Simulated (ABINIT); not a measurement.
## PtSe$_{2}$: single-point calculation (part 1 of 2)

PtSe$_{2}$ (3 atoms in the cell), computed with Kohn-Sham DFT of a periodic cell, LDA, HGH LDA, no spin polarisation (ABINIT 10.8.3).

The structure derives from an entry of the Crystallography Open Database.

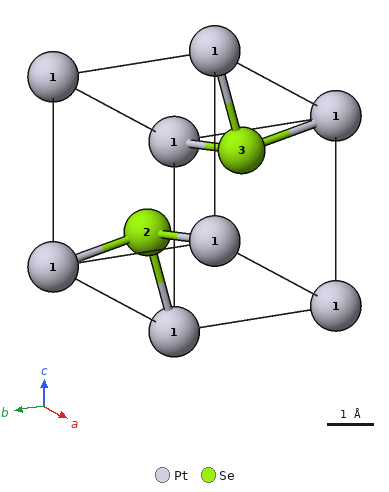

**Figure 1.** The structure (ball-and-stick view of the cell of the calculation, seen at an oblique angle; atoms are numbered from 1 in the order of the input). An atom can appear more than once, as a periodic image. Near neighbours in the periodic cell (some may lie outside the picture): Pt has 6 Se at 2.49 Å; Se has 3 Pt at 2.49 Å.

Results in brief

| quantity | value |
| --- | --- |
| outcome | converged |
| space group (tolerance 0.01 Å) | P-3m1 (164) |
| electrons treated | 22 |
| free energy | −1234.3028 eV |
| Fermi energy | 4.246 eV |
| gap on the k-point mesh | none (metallic) |
| pressure | 0.17 GPa |
| largest force (length of the vector) | 0.388 eV/Å |
| hardware | 1 thread of Arm Neoverse V1, 112 GiB of memory available, shared host |

Remarks

Points of doubt noted for this run: cutoff too low for stress. Spin–orbit coupling is left out, which matters for Pt.

Input
```
# Pseudopotentials
pp_dirpath "./"
pseudos "Pt.hgh, Se.hgh"

# Structure
acell 3.72400029 3.724000297 5.06199958 Angstrom
rprim
     1.0000000000     0.0000000000     0.0000000000
    -0.5000000004     0.8660254035     0.0000000000
     0.0000000000     0.0000000000     1.0000000000
ntypat 2
znucl 78 34
natom 3
typat 1 2 2
xred
     0.0000000000     0.0000000000     0.0000000000
     0.3333333333     0.6666666667     0.2500000000
     0.6666666667     0.3333333333     0.7500000000

# Plane-wave basis
ecut 598.650497 eV

# k points
kptopt 1
ngkpt 6 6 4
nshiftk 1
shiftk 0.0 0.0 0.0

# Exchange and correlation
ixc 7

# Bands and occupations
nband 15
occopt 3
tsmear 0.05 eV

# SCF cycle
nstep 100
tolvrs 1.0e-10

# Output
iomode 3
prtwf 0
prtden 0
prteig 0
prtebands 0
enunit 1
prtvol 2
```

Launched with:
```bash
abinit run.abi > log 2>&1
```

Output
```
.Version 10.8.3 of ABINIT
 Symmetries : space group P-3 m 1 (#164); Bravais hP (primitive hexag.)
================================================================================
 Values of the parameters that define the memory need of the present run
     intxc =       0    ionmov =       0      iscf =       7    lmnmax =       6
     lnmax =       6     mgfft =      45  mpssoang =       3    mqgrid =    3001
     natom =       3  nloc_mem =       1    nspden =       1   nspinor =       1
    nsppol =       1      nsym =      12    n1xccc =       0    ntypat =       2
    occopt =       3   xclevel =       1
       mpw =        2035          nfft =       40500          nkpt =          24
================================================================================
================================================================================

--------------------------------------------------------------------------------
------------- Echo of variables that govern the present computation ------------
--------------------------------------------------------------------------------
 -outvars: echo values of preprocessed input variables --------
            acell      7.0373406409E+00  7.0373406541E+00  9.5657928557E+00 Bohr
              amu      1.95080000E+02  7.89600000E+01
             ecut      2.20000000E+01 Hartree
           enunit           1
              ixc           7
         kptrlatt        6    0    0      0    6    0      0    0    4
          kptrlen      3.82631714E+01
            natom           3
            nband          15
            ngfft          30      30      45
             nkpt          24
            nstep         100
             nsym          12
           ntypat           2
           occopt           3
           prtden           0
        prtebands           0
           prteig           0
           prtvol           2
            prtwf           0
            rprim      1.0000000000E+00  0.0000000000E+00  0.0000000000E+00
                      -5.0000000040E-01  8.6602540350E-01  0.0000000000E+00
                       0.0000000000E+00  0.0000000000E+00  1.0000000000E+00
          spgroup         164
           tolvrs      1.00000000E-10
           tsmear      1.83746611E-03 Hartree
            typat      1  2  2
           xangst      0.0000000000E+00  0.0000000000E+00  0.0000000000E+00
                      -3.3263999549E-09  2.1500525732E+00  1.2654998950E+00
                       1.8620001433E+00  1.0750262866E+00  3.7964996850E+00
            xcart      0.0000000000E+00  0.0000000000E+00  0.0000000000E+00
                      -6.2859849000E-09  4.0630105197E+00  2.3914482139E+00
                       3.5186703173E+00  2.0315052599E+00  7.1743446417E+00
             xred      0.0000000000E+00  0.0000000000E+00  0.0000000000E+00
                       3.3333333333E-01  6.6666666667E-01  2.5000000000E-01
                       6.6666666667E-01  3.3333333333E-01  7.5000000000E-01
            znucl       78.00000   34.00000

================================================================================

 chkinp: Checking input parameters for consistency.

================================================================================
== DATASET  1 ==================================================================

--- !DatasetInfo
iteration_state: {dtset: 1, }
dimensions: {natom: 3, nkpt: 24, mband: 15, nsppol: 1, nspinor: 1, nspden: 1, mpw: 2035, }
cutoff_energies: {ecut:  22.0, pawecutdg:  -1.0, }
electrons: {nelect:   2.20000000E+01, charge:   0.00000000E+00, occopt:   3.00000000E+00, tsmear:   1.83746611E-03, }
meta: {optdriver: 0, ionmov: 0, optcell: 0, iscf: 7, paral_kgb: 0, }
...

 Exchange-correlation functional for the present dataset will be:
  LDA: Perdew-Wang 92 LSD fit to Ceperley-Alder data - ixc=7
  J.P.Perdew and Y.Wang, PRB 45, 13244 (1992)

 Real(R)+Recip(G) space primitive vectors, cartesian coordinates (Bohr,Bohr^-1):
 R(1)=  7.0373406  0.0000000  0.0000000  G(1)=  0.1420991  0.0820410  0.0000000
 R(2)= -3.5186703  6.0945158  0.0000000  G(2)=  0.0000000  0.1640819  0.0000000
 R(3)=  0.0000000  0.0000000  9.5657929  G(3)=  0.0000000  0.0000000  0.1045392
 Unit cell volume ucvol=  4.1026905E+02 bohr^3
 Angles (23,13,12)=  9.00000000E+01  9.00000000E+01  1.20000000E+02 degrees

 getcut: wavevector=  0.0000  0.0000  0.0000  ngfft=  30  30  45
         ecut(hartree)=     22.000   => boxcut(ratio)=   2.02049

--- Pseudopotential description ------------------------------------------------
- pspini: atom type   1  psp file is ./Pt.hgh
    3    1    2    0      2001   0.00000      pspcod,pspxc,lmax,lloc,mmax,r2well

 pspatm : COMMENT -
  the projectors are not normalized,
  so that the KB energies are not consistent with
  definition in PRB44, 8503 (1991).
  However, this does not influence the results obtained hereafter.

- pspini: atom type   2  psp file is ./Se.hgh
    3    1    2    0      2001   0.00000      pspcod,pspxc,lmax,lloc,mmax,r2well

 pspatm : COMMENT -
  the projectors are not normalized,
  so that the KB energies are not consistent with
  definition in PRB44, 8503 (1991).
  However, this does not influence the results obtained hereafter.

   1.84908316E+03                                ecore*ucvol(ha*bohr**3)
--------------------------------------------------------------------------------

================================================================================

--- !BeginCycle
iteration_state: {dtset: 1, }
solver: {iscf: 7, nstep: 100, nline: 4, wfoptalg: 0, }
tolerances: {tolvrs: 1.00E-10, }
...

     iter   Etot(hartree)      deltaE(h)  residm     vres2
 ETOT  1  -44.148935202231    -4.415E+01 1.317E-01 3.765E+03
 ETOT  2  -43.937903072093     2.110E-01 2.376E-02 4.487E+03
 ETOT  3  -45.324734068896    -1.387E+00 2.477E-02 1.123E+02
 ETOT  4  -45.359291538294    -3.456E-02 7.790E-03 3.587E+00
 ETOT  5  -45.359275790582     1.575E-05 1.539E-03 1.747E+00
 ETOT  6  -45.359785101087    -5.093E-04 1.441E-03 2.755E-02
 ETOT  7  -45.359790328511    -5.227E-06 3.576E-04 1.403E-03
 ETOT  8  -45.359790805156    -4.766E-07 6.996E-04 1.309E-04
 ETOT  9  -45.359790848051    -4.290E-08 8.636E-05 7.601E-06
 ETOT 10  -45.359790850372    -2.321E-09 7.730E-05 3.652E-08
 ETOT 11  -45.359790850379    -6.779E-12 1.733E-05 2.473E-10
 ETOT 12  -45.359790850379    -1.847E-13 1.372E-05 6.045E-13

 At SCF step   12       vres2   =  6.05E-13 < tolvrs=  1.00E-10 =>converged.

 Cartesian components of stress tensor (hartree/bohr^3)
  sigma(1 1)= -2.31371458E-05  sigma(3 2)=  0.00000000E+00
  sigma(2 2)= -2.31371798E-05  sigma(3 1)=  0.00000000E+00
  sigma(3 3)=  2.93291580E-05  sigma(2 1)=  1.69601098E-11

--- !ResultsGS
iteration_state: {dtset: 1, }
comment   : Summary of ground state results
lattice_vectors:
- [  7.0373406,   0.0000000,   0.0000000, ]
- [ -3.5186703,   6.0945158,   0.0000000, ]
- [  0.0000000,   0.0000000,   9.5657929, ]
lattice_lengths: [   7.03734,    7.03734,    9.56579, ]
lattice_angles: [ 90.000,  90.000, 120.000, ] # degrees, (23, 13, 12)
lattice_volume:   4.1026905E+02
convergence: {deltae: -1.847E-13, res2:  6.045E-13, residm:  1.372E-05, diffor: null, }
etotal    :  -4.53597909E+01
entropy   :   0.00000000E+00
fermie    :   1.56052496E-01
cartesian_stress_tensor: # hartree/bohr^3
- [ -2.31371458E-05,   1.69601098E-11,   0.00000000E+00, ]
- [  1.69601098E-11,  -2.31371798E-05,   0.00000000E+00, ]
- [  0.00000000E+00,   0.00000000E+00,   2.93291580E-05, ]
pressure_GPa:   1.6618E-01
xred      :
- [  0.0000E+00,   0.0000E+00,   0.0000E+00, Pt]
- [  3.3333E-01,   6.6667E-01,   2.5000E-01, Se]
- [  6.6667E-01,   3.3333E-01,   7.5000E-01, Se]
cartesian_forces: # hartree/bohr
- [  4.89756864E-27,   1.41380629E-26,   2.89120579E-19, ]
- [ -4.89756864E-27,   4.80694137E-26,   7.54772108E-03, ]
- [  0.00000000E+00,  -6.22074765E-26,  -7.54772108E-03, ]
force_length_stats: {min:   2.89120579E-19, max:   7.54772108E-03, mean:   5.03181405E-03, }
...

 Integrated electronic density in atomic spheres:
 ------------------------------------------------
 Atom  Sphere_radius  Integrated_density
    1        2.00000          6.65013354
    2        2.00000          3.23355267
    3        2.00000          3.23355267
================================================================================

 ----iterations are completed or convergence reached----
```
